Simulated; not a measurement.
## Hf: geometry relaxation

System: Hf (P6/mmm, 3 atoms in the cell).
Method: DFT PBEsol, scalar-relativistic, plane waves, PAW, no spin polarisation.

The structure derives from a Materials Project entry. Figures and captions count atoms from 1; the log counts them from 0 in places.

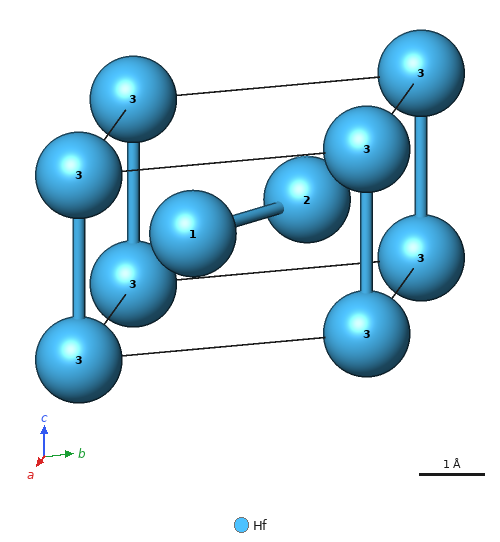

Fig. 1: The structure as given in the input (ball-and-stick view of the cell of the calculation, seen at an oblique angle; atoms are numbered from 1 in the order of the input).

**Key numbers**

```csv
quantity,value
outcome,converged
space group (tolerance 0.01 Å),P6/mmm (191)
electrons treated,78
free energy,−46793.5722 eV
Fermi energy,23.648 eV
gap on the k-point mesh,none (metallic)
pressure,18.35 GPa
final volume,56.44 Å³
largest force (length of the vector) at the end,under 0.001 eV/Å
final cell,"a = 4.710 Å, b = 4.710 Å, c = 2.937 Å, α = 90.00°, β = 90.00°, γ = 120.00°"
hardware,"1 thread of AMD EPYC (Zen 3), 176 GiB of memory available, shared host"
wall time,43 s
peak memory,0.54 GiB
```

**Notes**

Spin–orbit coupling is left out, which matters for Hf. The cell is under a pressure of 18.4 GPa at this level, so it is not at its volume of zero pressure.

**The input**
```yaml
crystal:
  lattice:
    - [4.7104609684, 0.0, 0.0]
    - [-2.3552304842, 4.0793788622, 0.0]
    - [0.0, 0.0, 2.936950013]
  atoms:
    - { symbol: Hf, position: [0.6666666667, 0.3333333333, 0.5] }
    - { symbol: Hf, position: [0.3333333333, 0.6666666667, 0.5] }
    - { symbol: Hf, position: [0.0, 0.0, 0.0] }
basis:
  ecutwfc: 420
  ecutrho_ratio: 4
kpoints:
  mp_grid: { grid: [10, 10, 14] }
hamiltonian:
  xc: pbesol
scf:
  occupations: { method: gaussian, width: 0.05 }
output:
  forces: true
  stress: true
  eigenvalues: true
relax:
  f_tol: 0.01
  max_steps: 40
  cell: { stress_tol: 0.1, fix: [volume] }
```

Run as:
```bash
dft run input.yaml --threads 1 --pin off --max-ram 2560MiB --backend cpu --events-out ev --progress --plain --runs-dir out
```

**The program's output**
```
Engine: dft, x86_64-unknown-linux-gnu
Pseudopotentials: kind: paw
Pseudopotential: Hf, paw, valence charge 26, recommended cutoff 420 eV (normal), Hf.paw
Functional definition: PBEsol
  exchange = pbesol_x
  correlation = pbesol_c
Crystal: 3 atoms, lattice volume = 56.436 Å³
Basis set: ecut = 420 eV, 1095 PW (Γ), exchange–correlation on 64×64×40 points (8 copies of the dense FFT grid, shifted against one another)
Bands: 47, of which v1, the nominal top of the filled ones, is band 39 counted from 1 (38 counted from 0)
Symmetry: 24 space group operations
Space group: P6/mmm (ITA 191), of the structure as read, at distance tolerance 3.8e-5 Å
k-points: 112 of 1400
Non-local potential: Hf, projectors of the file, l = 0: 3, l = 1: 2, l = 2: 2, l = 3: 3
PAW form: soft (Blöchl's): semilocal exchange-correlation on the pseudo side does not see the compensation charge
PAW frozen core: Hf, regenerated for the run's functional, and the local potential with it (the file was generated under x = pbe(κ = 0.804, μ = 0.2195149727645171), c = pbe(β = 0.06672455060314922))
PAW one-centre angular grid: Hf, 590 points (default); XC on 64 Gauss nodes
Initial density: superposition of atomic densities (neutral atoms: chi_scale 0, normalization atom), corrected by the library's trained network
Initial wavefunctions: pseudopotential atomic-orbital guess
Functional: x = pbesol(κ = 0.804, μ = 0.12345679012345678), c = pbesol(β = 0.046)
SCF iter   1: F=—  HF=-46793.613902 eV  |F-HF|=—  |Δ(HF+E_count)|=         —  Δρ=1.26e-2  dr2=2.40e-1  ethr=1.77e-3  ⟨swp⟩=5.4  Hψ=16116  notcnv=0  defer=22
preconditioner: auto → Kerker (q_TF=auto, 2.879 Å⁻¹)  [metal: Δε(μ)=0.008 eV  Ē_g=17.314 eV  σ=0.050 eV  W_gap=0.09  n_scr=26 (ndim 8)  ℏωp=41.9 eV  f_vac=0.000  D(μ)=2.40/eV (n_scr^D=26)]
SCF iter   2: F=—  HF=-46793.579871 eV  |F-HF|=—  |Δ(HF+E_count)|=   3.40e-2  Δρ=5.48e-3  dr2=3.41e-2  ethr=3.08e-4  ⟨swp⟩=2.0  Hψ=6733  notcnv=0  defer=277
SCF iter   3: F=—  HF=-46793.573613 eV  |F-HF|=—  |Δ(HF+E_count)|=   6.26e-3  Δρ=1.78e-3  dr2=2.77e-3  ethr=4.37e-5  ⟨swp⟩=2.0  Hψ=8172  notcnv=0  defer=278
SCF iter   4: F=—  HF=-46793.572314 eV  |F-HF|=—  |Δ(HF+E_count)|=   1.30e-3  Δρ=1.15e-3  dr2=9.62e-4  ethr=3.55e-6  ⟨swp⟩=2.0  Hψ=9364  notcnv=0  defer=278
SCF iter   5: F=—  HF=-46793.572235 eV  |F-HF|=—  |Δ(HF+E_count)|=   7.90e-5  Δρ=2.81e-4  dr2=5.46e-5  ethr=1.23e-6  ⟨swp⟩=2.0  Hψ=9355  notcnv=0  defer=278
SCF iter   6: F=—  HF=-46793.572239 eV  |F-HF|=—  |Δ(HF+E_count)|=   3.82e-6  Δρ=8.71e-5  dr2=4.13e-6  ethr=7.00e-8  ⟨swp⟩=2.0  Hψ=9379  notcnv=0  defer=278
SCF iter   7: F=—  HF=-46793.572232 eV  |F-HF|=—  |Δ(HF+E_count)|=   6.35e-6  Δρ=6.04e-5  dr2=1.54e-6  ethr=5.30e-9  ⟨swp⟩=2.4  Hψ=9549  notcnv=0  defer=278
SCF iter   8: F=—  HF=-46793.572232 eV  |F-HF|=—  |Δ(HF+E_count)|=   2.49e-7  Δρ=1.89e-5  dr2=3.75e-7  ethr=1.97e-9  ⟨swp⟩=2.0  Hψ=9362  notcnv=0  defer=278
SCF iter   9: F=-46793.572232 eV  HF=-46793.572232 eV  |F-HF|=7.72e-9  |Δ(HF+E_count)|=   1.11e-7  Δρ=3.38e-6  dr2=9.57e-9  ethr=1.28e-10  ⟨swp⟩=9.7  Hψ=24690  notcnv=0
SCF 1 converged in 9 iterations: F = -46793.572232 eV  dr2 = 9.57e-9
  greatest PAW one-centre occupation: 0.998 electrons in one spin orbital (limit 2), on the Hf atom at site 2 (counted from 0), in its partial waves of l = 0
relax step   1: F+E_penalty+E_count = -46793.57223184 eV  Δ(F+E_penalty+E_count) = +0.000e0 eV  max|allowed force component| = 3.084e-16 eV/Å  Δτ_max = 0.0000 Å  P = +18.353 GPa  Ω = 56.436 Å³  fix = [volume]  reactions: volume +18.353 GPa  (9 SCF iters, dr2 threshold 1.00e-7 eV, accepted)
Initial density: handed on by an earlier stage of this run
Initial wavefunctions: pseudopotential atomic-orbital guess (no wavefunctions were taken with the density)
iter 1 solved again at ethr=2.06e-9 eV; its pass at ethr=3.10e-3 eV (dr2=1.60e-6 eV) is discarded
SCF iter   1: F=—  HF=-46793.572224 eV  |F-HF|=—  |Δ(HF+E_count)|=         —  Δρ=3.37e-6  dr2=9.59e-9  ethr=2.06e-9  ⟨swp⟩=5.0  Hψ=37554  notcnv=0
preconditioner: auto → Kerker (q_TF=auto, 2.879 Å⁻¹)  [metal: Δε(μ)=0.004 eV  Ē_g=17.352 eV  σ=0.050 eV  W_gap=0.04  n_scr=26 (ndim 8)  ℏωp=41.9 eV  f_vac=0.000  D(μ)=3.32/eV (n_scr^D=32)]
SCF iter   2: F=—  HF=-46793.572232 eV  |F-HF|=—  |Δ(HF+E_count)|=   7.35e-6  Δρ=2.68e-6  dr2=6.07e-9  ethr=1.23e-11  ⟨swp⟩=2.5  Hψ=9734  notcnv=0
SCF iter   3: F=—  HF=-46793.572232 eV  |F-HF|=—  |Δ(HF+E_count)|=  6.33e-10  Δρ=1.34e-6  dr2=1.26e-9  ethr=7.78e-12  ⟨swp⟩=2.1  Hψ=7441  notcnv=0
SCF iter   4: F=-46793.572232 eV  HF=-46793.572232 eV  |F-HF|=2.91e-11  |Δ(HF+E_count)|=  5.68e-10  Δρ=3.90e-7  dr2=1.07e-10  ethr=1.00e-12  ⟨swp⟩=5.5  Hψ=27420  notcnv=0
SCF 2 converged in 4 iterations: F = -46793.572232 eV  dr2 = 1.07e-10
relax step   2: F+E_penalty+E_count = -46793.57223184 eV  Δ(F+E_penalty+E_count) = -4.729e-9 eV  max|allowed force component| = 3.392e-16 eV/Å  Δτ_max = 0.0000 Å  P = +18.353 GPa  Ω = 56.436 Å³  fix = [volume]  reactions: volume +18.353 GPa  stress off target by 8.72e-2 GPa on what of the cell is left free  SCF on the basis re-selected at this cell (its energy is not comparable with the rows above)  (4 SCF iters)
```

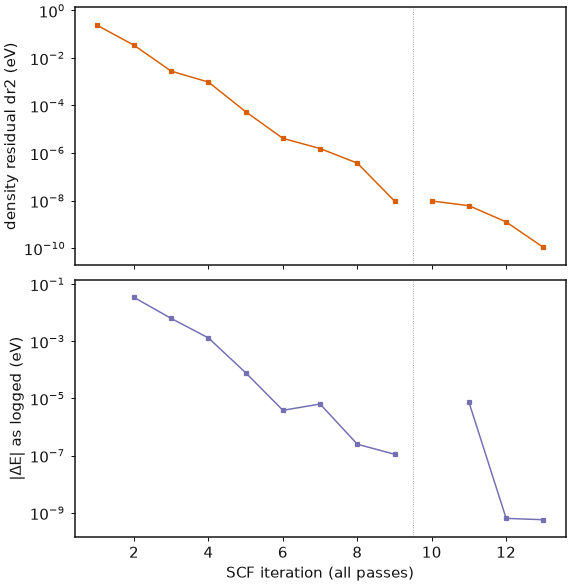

Fig. 2: Convergence of the self-consistent field: density residual dr2 and size of the energy change against the SCF iteration. The dotted lines part the SCF passes of the relaxation: geometry steps, rejected trials and re-solves on a re-selected basis. The passes take 9 and 4 iterations.

```
basis re-selected at this cell: Δ(F+E_penalty+E_count) = -4.729e-9 eV, ΔP = +0.000 GPa vs the last step (what re-selecting the basis moved, of the pressure what is left beyond the Pulay correction that the steps carried, after the strain that the cell walked since its last selection, with what the two solves' SCF thresholds leave and, on support functions, any second-order correction that the steps lacked; it is no measure of the basis error at this ecutwfc). This SCF's stress stands 8.72e-2 GPa from its target on what of the cell is left free (relax.cell.stress_tol is 1.00e-1 GPa) and its largest allowed force component is 3.39e-16 eV/Å (relax.f_tol is 1.00e-2 eV/Å): within both
SCF converged after 4 iterations
Free energy (F): -46793.572232 eV
Harris-Foulkes:  -46793.572232 eV  (|F-HF|=2.91e-11)
Internal energy: -46793.568079 eV  (E = F + TS)
E sigma→0 (E₀):  -46793.570156 eV
Entropy (-TS):   -0.004153 eV (-1.384 meV/atom)
Fermi energy:    23.648478 eV
--- Per-component energies (eV) ---
  E_band       = 434.339920
  E_kinetic    = 1295.509153
  E_local      = -13864.451917  (includes V_loc(G=0)·N_el)
  E_nonlocal   = -3713.615160
  E_hartree    = 6640.305629
  E_xc         = -901.251577
  E_vxc        = -808.404121  (∫ρ·V_xc dr)
  E_paw        = -20427.365787  (= ΣΔE_a)
  E_vpaw       = 4244.690869  (= ΣTr[D̂ρ^β])
  E_aug_tail   = -0.000004  (compensation charges beyond the density's cutoff)
  E_ewald      = -15826.451691
  E_core_change = 3.753275  (= ΣΔE_core)
  E_smearing   = -0.004153  (= −TS)
  E_closure    = -0.000000  (closes the sum)
  Σ components = -46793.572232   (vs F -46793.572232, Δ=0.00e0)
--- Forces (eV/Å), atoms counted from 1 ---
  atom   1  Hf     0.00000000    -0.00000000    -0.00000000
  atom   2  Hf     0.00000000     0.00000000     0.00000000
  atom   3  Hf    -0.00000000     0.00000000     0.00000000
  max |Σ_I F_I| component: 3.70e-17 eV/Å
--- Stress (GPa, compression-positive) ---
       18.309485      -0.000000      -0.000000
       -0.000000      18.309485       0.000000
       -0.000000       0.000000      18.440304
  P = ⅓ Tr σ = 18.3531 GPa (183.531 kbar)
--- Band table (eV; the first three rows and the last of 112) ---
  k-point 0: bands = ["-37.8630", "-37.6476", "-37.4634", "-6.9625", "-6.9625", "-6.8031", "-6.8031", "-6.2120", "-5.8669", "-5.7562", "-5.7037", "-5.7037", "12.1686", "12.1712", "12.2068", "12.2068", "12.2292", "12.2292", "12.2779", "12.3692", "12.3936", "12.4094", "12.4094", "12.4616", "12.4616", "12.4716", "12.4716", "12.4821", "12.4821", "12.4847", "12.5395", "12.5395", "12.5437", "15.9160", "20.5004", "22.9940", "23.0459", "23.0459", "23.0921", "23.0921", "24.8215", "25.9612", "25.9612", "26.7753", "26.7753", "26.8063", "26.8063"]
  k-point 1: bands = ["-37.8595", "-37.6458", "-37.4608", "-6.9565", "-6.9565", "-6.7918", "-6.7918", "-6.2538", "-5.9195", "-5.7989", "-5.7066", "-5.7066", "12.1691", "12.1717", "12.2096", "12.2096", "12.2284", "12.2284", "12.2729", "12.3696", "12.3934", "12.4122", "12.4122", "12.4606", "12.4606", "12.4734", "12.4734", "12.4794", "12.4818", "12.4818", "12.5383", "12.5395", "12.5396", "16.0671", "20.6800", "22.8661", "22.8661", "22.9904", "22.9904", "23.2467", "24.9907", "25.8729", "25.8729", "26.6925", "26.6925", "27.0440", "27.0440"]
  k-point 2: bands = ["-37.8495", "-37.6405", "-37.4534", "-6.9396", "-6.9396", "-6.7595", "-6.7595", "-6.3689", "-6.0653", "-5.9170", "-5.7151", "-5.7151", "12.1706", "12.1732", "12.2177", "12.2177", "12.2262", "12.2262", "12.2596", "12.3708", "12.3929", "12.4202", "12.4202", "12.4579", "12.4579", "12.4653", "12.4760", "12.4760", "12.4835", "12.4835", "12.5249", "12.5392", "12.5396", "16.5017", "21.1710", "22.4017", "22.4017", "22.7116", "22.7116", "23.9900", "25.4977", "25.7920", "25.7920", "26.4617", "26.4617", "27.5263", "27.5263"]
  k-point 111: bands = ["-37.7896", "-37.5241", "-37.4986", "-7.3107", "-6.9763", "-6.8911", "-6.5943", "-6.4096", "-6.3829", "-6.3402", "-6.2312", "-5.6256", "12.1712", "12.1727", "12.2012", "12.2032", "12.2036", "12.2696", "12.2697", "12.4075", "12.4101", "12.4134", "12.4352", "12.4501", "12.4507", "12.4656", "12.4690", "12.4694", "12.4726", "12.5005", "12.5167", "12.5176", "12.5300", "19.5719", "21.0427", "21.7845", "22.0741", "22.3716", "22.3769", "23.9326", "24.8420", "24.8547", "24.8758", "27.3745", "27.5498", "29.1551", "31.4202"]
--- Relaxed structure (1 steps of the walk, 1 accepted, 1 SCFs on fresh bases) ---
  F+E_penalty+E_count = -46793.57223184 eV   max|allowed force component| = 3.392e-16 eV/Å   (the final SCF, on the basis selected at the relaxed cell)
  cell:  # Å, volume = 56.4357 Å³
    - [4.710460968417639, 0.0, 0.0]
    - [-2.3552304842088194, 4.079378862184724, 0.0]
    - [0.0, 0.0, 2.936950013]
  atoms:
    - { symbol: Hf, position: [0.6666666666666666, 0.33333333333333326, 0.5] }
    - { symbol: Hf, position: [0.33333333333333326, 0.6666666666666665, 0.5] }
    - { symbol: Hf, position: [0.0, 0.0, 0.0] }
```

**Trajectory as extended XYZ (Å, eV, eV/Å), 2 frames, from step=1 to step=2**
```
3
Lattice="4.7105 0.0000 0.0000 -2.3552 4.0794 0.0000 0.0000 0.0000 2.9369" Properties=species:S:1:pos:R:3:forces:R:3 step=1 energy=-46793.57223 pressure_GPa=18.35
Hf    2.3552    1.3598    1.4685    0.0000   0.0000   0.0000
Hf    0.0000    2.7196    1.4685    0.0000   0.0000   0.0000
Hf    0.0000    0.0000    0.0000    0.0000   0.0000   0.0000
3
Lattice="4.7105 0.0000 0.0000 -2.3552 4.0794 0.0000 0.0000 0.0000 2.9369" Properties=species:S:1:pos:R:3:forces:R:3 step=2 energy=-46793.57223 pressure_GPa=18.35
Hf    2.3552    1.3598    1.4685    0.0000   0.0000   0.0000
Hf    0.0000    2.7196    1.4685    0.0000   0.0000   0.0000
Hf    0.0000    0.0000    0.0000    0.0000   0.0000   0.0000
```
